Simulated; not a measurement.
## Run report: SnO2, geometry relaxation (part 2 of 2)

SnO2 (6 atoms in the cell); DFT, PBEsol, plane waves, PAW, no spin polarisation; cutoff 420 eV, 6×6×8 k-mesh, Fermi–Dirac smearing of 0.02 eV. The structure derives from a Materials Project entry. The geometry comes from this level: PBE.

```
basis re-selected at this cell: Δ(F+E_penalty+E_count) = +5.853e-4 eV, ΔP = -0.006 GPa vs the last step (what re-selecting the basis moved, of the pressure what is left beyond the Pulay correction that the steps carried, after the strain that the cell walked since its last selection, with what the two solves' SCF thresholds leave and, on support functions, any second-order correction that the steps lacked; it is no measure of the basis error at this ecutwfc). This SCF's stress stands 6.38e-3 GPa from its target on what of the cell is left free (relax.cell.stress_tol is 5.00e-2 GPa) and its largest allowed force component is 3.51e-4 eV/Å (relax.f_tol is 5.00e-3 eV/Å): within both
SCF converged after 5 iterations
Free energy (F): -14143.067754 eV
Harris-Foulkes:  -14143.067754 eV  (|F-HF|=0.00e0)
Internal energy: -14143.067754 eV  (E = F + TS)
E sigma→0 (E₀):  -14143.067754 eV
Fermi energy:    9.545942 eV
--- Per-component energies (eV) ---
  E_band       = -136.446059
  E_kinetic    = 1079.342444
  E_local      = -2895.074637  (includes V_loc(G=0)·N_el)
  E_nonlocal   = 139.010464
  E_hartree    = 1495.050597
  E_xc         = -1043.553250
  E_vxc        = -561.538967  (∫ρ·V_xc dr)
  E_paw        = -8763.190387  (= ΣΔE_a)
  E_vpaw       = -888.296455  (= ΣTr[D̂ρ^β])
  E_aug_tail   = 0.009918  (compensation charges beyond the density's cutoff)
  E_ewald      = -4155.373734
  E_core_change = 0.710831  (= ΣΔE_core)
  E_smearing   = -0.000000  (= −TS)
  E_closure    = 0.000000  (closes the sum)
  Σ components = -14143.067754   (vs F -14143.067754, Δ=0.00e0)
--- Forces (eV/Å), atoms counted from 1 ---
  atom   1  Sn     0.00000000     0.00000000     0.00000000
  atom   2  Sn     0.00000000     0.00000000    -0.00000000
  atom   3  O      0.00035133     0.00016493     0.00000000
  atom   4  O      0.00035133    -0.00016493    -0.00000000
  atom   5  O     -0.00035133     0.00016493     0.00000000
  atom   6  O     -0.00035133    -0.00016493    -0.00000000
  max |Σ_I F_I| component: 1.58e-30 eV/Å
--- Stress (GPa, compression-positive) ---
       -0.006381      -0.000000       0.000000
       -0.000000      -0.005769       0.000000
        0.000000       0.000000      -0.001960
  P = ⅓ Tr σ = -0.0047 GPa (-0.047 kbar)
--- Band table (eV; the first three rows and the last of 80) ---
  k-point 0: bands = ["-11.9418", "-11.2019", "-10.9520", "-10.9312", "-10.9312", "-10.8535", "-10.8072", "-10.7239", "-10.6964", "-10.6964", "-9.7090", "-7.8802", "-7.8801", "-6.1538", "0.9301", "5.0263", "5.0274", "5.1382", "5.9990", "7.0576", "7.1246", "7.8221", "7.8222", "8.3135", "8.3136", "9.0866", "10.0052", "14.9461", "15.1387", "15.1390", "19.2285", "19.2872"]
  k-point 1: bands = ["-11.8706", "-11.1187", "-11.0700", "-11.0700", "-10.9250", "-10.8659", "-10.8013", "-10.7244", "-10.7159", "-10.7158", "-9.6244", "-7.6486", "-7.6485", "-6.2675", "0.9198", "5.0072", "5.1679", "5.1689", "6.0317", "6.1017", "6.9964", "7.2537", "7.2539", "8.3433", "8.3433", "8.9577", "11.0004", "15.2552", "15.7858", "15.7861", "18.2442", "20.2397"]
  k-point 2: bands = ["-11.6839", "-11.3566", "-11.3566", "-10.9927", "-10.8540", "-10.8527", "-10.7857", "-10.7535", "-10.7535", "-10.7270", "-9.3320", "-7.1344", "-7.1343", "-6.6262", "0.9499", "4.4219", "4.8329", "5.5044", "5.5050", "6.2480", "6.2485", "6.4007", "6.5300", "8.2431", "8.2432", "8.5928", "12.6076", "15.7044", "17.2056", "17.2059", "17.6335", "20.5014"]
  k-point 79: bands = ["-11.6960", "-11.6960", "-11.2450", "-11.2450", "-10.8046", "-10.8046", "-10.7410", "-10.7410", "-10.7000", "-10.7000", "-7.8360", "-7.8360", "-6.5325", "-6.5325", "1.0908", "1.0908", "4.0869", "4.0869", "6.5081", "6.5081", "6.6463", "6.6463", "8.1299", "8.1299", "8.2671", "8.2671", "13.6441", "13.6441", "17.7104", "17.7104", "19.7829", "19.7829"]
--- Relaxed structure (6 steps of the walk, 6 accepted, 2 SCFs on fresh bases) ---
  F+E_penalty+E_count = -14143.06775405 eV   max|allowed force component| = 3.513e-4 eV/Å   (the final SCF, on the basis selected at the relaxed cell)
  cell:  # Å, volume = 73.0588 Å³
    - [4.769170365273475, 4.399396967468201e-34, -3.9595535595553836e-33]
    - [4.401084960092928e-34, 4.769293639863865, -1.7604339840371713e-33]
    - [-2.6564692945625158e-33, -1.1806428237142146e-33, 3.2120013847654296]
  atoms:
    - { symbol: Sn, position: [0.49999999999999994, 0.49999999999999994, 0.5] }
    - { symbol: Sn, position: [1.6847586970284827e-20, 9.356180691593116e-21, 3.462919848702373e-34] }
    - { symbol: O, position: [0.3062399297828092, 0.3063092536184855, -5.047392665616481e-34] }
    - { symbol: O, position: [0.8062399297828093, 0.19369074638151448, 0.5] }
    - { symbol: O, position: [0.19376007021719074, 0.8063092536184856, 0.5] }
    - { symbol: O, position: [0.6937600702171905, 0.6936907463815144, -2.521468080732238e-35] }
```

**File rho_z.tsv**
```
# z_ang	rho[e/angstrom^3]
# format = dft-planar-average/11
# lattice	4.769170365	0.000000000	-0.000000000
# lattice	0.000000000	4.769293640	-0.000000000
# lattice	-0.000000000	-0.000000000	3.212001385
# sites	6
# site	50	2.384585183	2.384646820	1.606000692
# site	50	0.000000000	0.000000000	0.000000000
# site	8	1.460510398	1.460878775	-0.000000000
# site	8	3.845095580	0.923768045	1.606000692
# site	8	0.924074785	3.845525595	1.606000692
# site	8	3.308659967	3.308414865	-0.000000000
0.000000	1.186346e0
0.133833	1.108517e0
0.267667	9.100702e-1
0.401500	6.721704e-1
0.535334	4.737795e-1
0.669167	3.545781e-1
0.803000	3.164865e-1
0.936834	3.545781e-1
1.070667	4.737795e-1
1.204501	6.721704e-1
1.338334	9.100702e-1
1.472167	1.108517e0
1.606001	1.186346e0
1.739834	1.108517e0
1.873667	9.100702e-1
2.007501	6.721704e-1
2.141334	4.737795e-1
2.275168	3.545781e-1
2.409001	3.164865e-1
2.542834	3.545781e-1
2.676668	4.737795e-1
2.810501	6.721704e-1
2.944335	9.100702e-1
3.078168	1.108517e0
```

**File v_z.tsv**
```
# z_ang	v_es[eV]	v_tot[eV]
# format = dft-planar-average/11
# xc	pbesol
# density_cutoff_ev	1680
# datasets	Sn=:simpson_from_first_knot:soft:shift=-491537	O=:simpson_from_first_knot:soft:shift=-234619
# lattice	4.769170365	0.000000000	-0.000000000
# lattice	0.000000000	4.769293640	-0.000000000
# lattice	-0.000000000	-0.000000000	3.212001385
# sites	6
# site	50	2.384585183	2.384646820	1.606000692
# site	50	0.000000000	0.000000000	0.000000000
# site	8	1.460510398	1.460878775	-0.000000000
# site	8	3.845095580	0.923768045	1.606000692
# site	8	0.924074785	3.845525595	1.606000692
# site	8	3.308659967	3.308414865	-0.000000000
0.000000	6.317623e0	-6.364781e0
0.133833	6.425262e0	-6.094781e0
0.267667	6.760464e0	-5.320469e0
0.401500	7.283560e0	-4.196471e0
0.535334	8.017617e0	-2.826193e0
0.669167	8.680176e0	-1.646260e0
0.803000	8.865049e0	-1.256083e0
0.936834	8.680176e0	-1.646260e0
1.070667	8.017617e0	-2.826193e0
1.204501	7.283560e0	-4.196471e0
1.338334	6.760464e0	-5.320469e0
1.472167	6.425262e0	-6.094781e0
1.606001	6.317623e0	-6.364781e0
1.739834	6.425262e0	-6.094781e0
1.873667	6.760464e0	-5.320469e0
2.007501	7.283560e0	-4.196471e0
2.141334	8.017617e0	-2.826193e0
2.275168	8.680176e0	-1.646260e0
2.409001	8.865049e0	-1.256083e0
2.542834	8.680176e0	-1.646260e0
2.676668	8.017617e0	-2.826193e0
2.810501	7.283560e0	-4.196471e0
2.944335	6.760464e0	-5.320469e0
3.078168	6.425262e0	-6.094781e0
```

**Trajectory as extended XYZ (Å, eV, eV/Å), 8 frames, from step=1 to step=8**
```
6
Lattice="4.8265 0.0000 0.0000 0.0000 4.8284 0.0000 0.0000 0.0000 3.2382" Properties=species:S:1:pos:R:3:forces:R:3 step=1 energy=-14143.02369 pressure_GPa=-5.80
Sn    2.4133    2.4142    1.6191    0.0000   0.0000   0.0000
Sn    0.0000    0.0000    0.0000    0.0000   0.0000   0.0000
O     1.4793    1.4807    0.0000    0.0434   0.0430   0.0000
O     3.8926    0.9335    1.6191    0.0434  -0.0430   0.0000
O     0.9339    3.8949    1.6191   -0.0434   0.0430   0.0000
O     3.3472    3.3477    0.0000   -0.0434  -0.0430   0.0000
6
Lattice="4.7727 0.0000 0.0000 0.0000 4.7733 0.0000 0.0000 0.0000 3.2112" Properties=species:S:1:pos:R:3:forces:R:3 step=2 energy=-14143.07825 pressure_GPa=0.09
Sn    2.3864    2.3866    1.6056    0.0000   0.0000   0.0000
Sn    0.0000    0.0000    0.0000    0.0000   0.0000   0.0000
O     1.4633    1.4642    0.0000   -0.0387  -0.0390   0.0000
O     3.8496    0.9225    1.6056   -0.0387   0.0390   0.0000
O     0.9231    3.8508    1.6056    0.0387  -0.0390   0.0000
O     3.3094    3.3091    0.0000    0.0387   0.0390   0.0000
6
Lattice="4.7746 0.0000 0.0000 0.0000 4.7750 0.0000 0.0000 0.0000 3.2092" Properties=species:S:1:pos:R:3:forces:R:3 step=3 energy=-14143.07840 pressure_GPa=0.02
Sn    2.3873    2.3875    1.6046    0.0000   0.0000   0.0000
Sn    0.0000    0.0000    0.0000    0.0000   0.0000   0.0000
O     1.4622    1.4629    0.0000   -0.0037  -0.0040   0.0000
O     3.8495    0.9246    1.6046   -0.0037   0.0040   0.0000
O     0.9251    3.8504    1.6046    0.0037  -0.0040   0.0000
O     3.3124    3.3121    0.0000    0.0037   0.0040   0.0000
6
Lattice="4.7732 0.0000 0.0000 0.0000 4.7736 0.0000 0.0000 0.0000 3.2107" Properties=species:S:1:pos:R:3:forces:R:3 step=4 energy=-14143.07850 pressure_GPa=0.02
Sn    2.3866    2.3868    1.6053    0.0000   0.0000   0.0000
Sn    0.0000    0.0000    0.0000    0.0000   0.0000   0.0000
O     1.4619    1.4626    0.0000   -0.0043  -0.0045   0.0000
O     3.8485    0.9242    1.6053   -0.0043   0.0045   0.0000
O     0.9247    3.8494    1.6053    0.0043  -0.0045   0.0000
O     3.3113    3.3111    0.0000    0.0043   0.0045   0.0000
6
Lattice="4.7716 0.0000 0.0000 0.0000 4.7720 0.0000 0.0000 0.0000 3.2125" Properties=species:S:1:pos:R:3:forces:R:3 step=5 energy=-14143.07858 pressure_GPa=-0.00
Sn    2.3858    2.3860    1.6063    0.0000   0.0000   0.0000
Sn    0.0000    0.0000    0.0000    0.0000   0.0000   0.0000
O     1.4614    1.4619    0.0000   -0.0002  -0.0004   0.0000
O     3.8472    0.9241    1.6063   -0.0002   0.0004   0.0000
O     0.9244    3.8479    1.6063    0.0002  -0.0004   0.0000
O     3.3103    3.3101    0.0000    0.0002   0.0004   0.0000
6
Lattice="4.7716 0.0000 0.0000 0.0000 4.7720 0.0000 0.0000 0.0000 3.2125" Properties=species:S:1:pos:R:3:forces:R:3 step=6 energy=-14143.06777 pressure_GPa=-0.23
Sn    2.3858    2.3860    1.6063    0.0000   0.0000   0.0000
Sn    0.0000    0.0000    0.0000    0.0000   0.0000   0.0000
O     1.4614    1.4619    0.0000   -0.0007  -0.0009   0.0000
O     3.8472    0.9241    1.6063   -0.0007   0.0009   0.0000
O     0.9244    3.8479    1.6063    0.0007  -0.0009   0.0000
O     3.3103    3.3101    0.0000    0.0007   0.0009   0.0000
6
Lattice="4.7692 0.0000 0.0000 0.0000 4.7693 0.0000 0.0000 0.0000 3.2120" Properties=species:S:1:pos:R:3:forces:R:3 step=7 energy=-14143.06834 pressure_GPa=0.00
Sn    2.3846    2.3846    1.6060    0.0000   0.0000   0.0000
Sn    0.0000    0.0000    0.0000    0.0000   0.0000   0.0000
O     1.4605    1.4609    0.0000    0.0004   0.0002   0.0000
O     3.8451    0.9238    1.6060    0.0004  -0.0002   0.0000
O     0.9241    3.8455    1.6060   -0.0004   0.0002   0.0000
O     3.3087    3.3084    0.0000   -0.0004  -0.0002   0.0000
6
Lattice="4.7692 0.0000 0.0000 0.0000 4.7693 0.0000 0.0000 0.0000 3.2120" Properties=species:S:1:pos:R:3:forces:R:3 step=8 energy=-14143.06775 pressure_GPa=-0.00
Sn    2.3846    2.3846    1.6060    0.0000   0.0000   0.0000
Sn    0.0000    0.0000    0.0000    0.0000   0.0000   0.0000
O     1.4605    1.4609    0.0000    0.0004   0.0002   0.0000
O     3.8451    0.9238    1.6060    0.0004  -0.0002   0.0000
O     0.9241    3.8455    1.6060   -0.0004   0.0002   0.0000
O     3.3087    3.3084    0.0000   -0.0004  -0.0002   0.0000
```

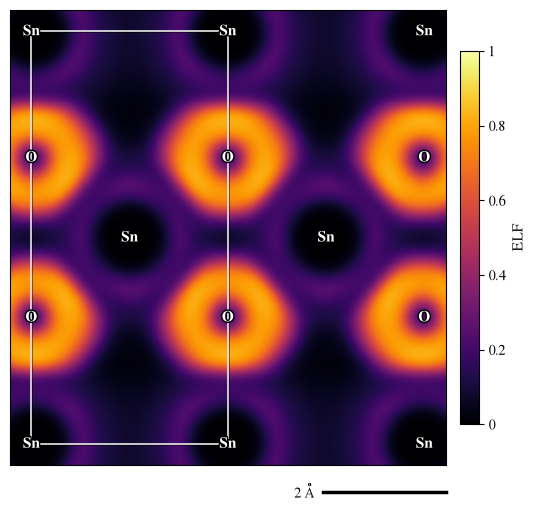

Figure 1. Electron localisation function on the (110) plane of the conventional cell. Atoms in the plane: Sn and O. Sn–O (2.07 Å): the ELF is about 0.25 at the midpoint. In a PAW calculation such maps are meaningful between the atoms, not at the nuclei.

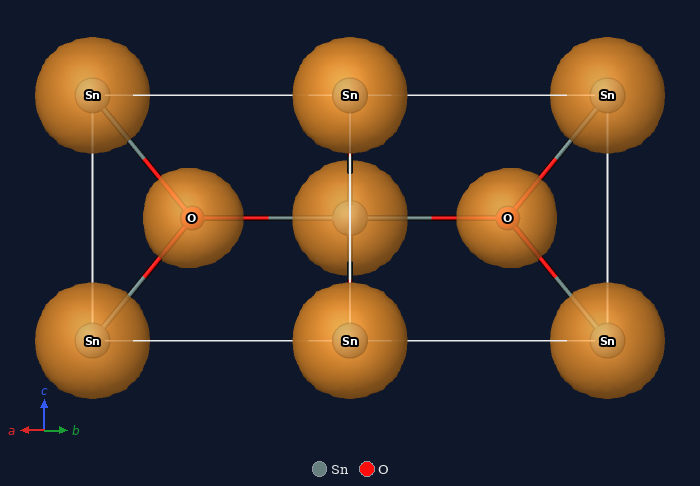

Figure 2. Isosurface of the valence charge density (pseudo) at 1.5 e/Å³ (orange), seen along [110]. Sticks mark near contacts. The outline is the cell set on symmetry axes. At this value the density breaks into separate islands; it holds about 60 % of the electrons treated as valence (semicore included). It is pinched off along the Sn–O (2.07 Å) contacts. On the grid the lowest density along these lines, outside the cores, is 0.66 e/Å³ (Sn–O, 2.07 Å).

The run was set up as follows.

**The input**
```yaml
crystal:
  lattice:
    - [4.8265168822, 0.0, 0.0]
    - [0.0, 4.8283687553, 0.0]
    - [0.0, 0.0, 3.238166823]
  atoms:
    - { symbol: Sn, position: [0.5, 0.5, 0.5] }
    - { symbol: Sn, position: [0.0, 0.0, 0.0] }
    - { symbol: O, position: [0.3064961737, 0.3066617068, 0.0] }
    - { symbol: O, position: [0.8064961737, 0.1933382932, 0.5] }
    - { symbol: O, position: [0.1935038263, 0.8066617068, 0.5] }
    - { symbol: O, position: [0.6935038263, 0.6933382932, 0.0] }
kpoints:
  mp_grid: { grid: [6, 6, 8] }
hamiltonian:
  xc: pbesol
scf:
  occupations: { method: fermi_dirac, width: 0.02 }
relax:
  f_tol: 0.005
  cell: {}
output:
  write_density: true
  write_potential: true
  elf: true
  volumetric_format: npy
```

Launch command:
```bash
dft run input.yaml --threads 4 --pin off --max-ram 6451MiB --backend cpu --events-out ev --progress --plain --runs-dir out
```

**Key numbers**

- outcome: converged
- space group (tolerance 0.01 Å): P4₂/mnm (136)
- electrons treated: 52
- free energy: −14143.0678 eV
- Fermi energy: 9.546 eV
- gap on the k-point mesh: 0.92 eV
- pressure: 0.00 GPa
- final volume: 73.06 Å³
- largest force (length of the vector) at the end: under 0.001 eV/Å
- final cell: a = 4.769 Å, b = 4.769 Å, c = 3.212 Å, α = 90.00°, β = 90.00°, γ = 90.00°
- hardware: 4 threads of Intel Xeon (Granite Rapids), 32 GiB of memory available, shared host
- wall time: 14 s (CPU time 52 s)
- peak memory: 0.55 GiB
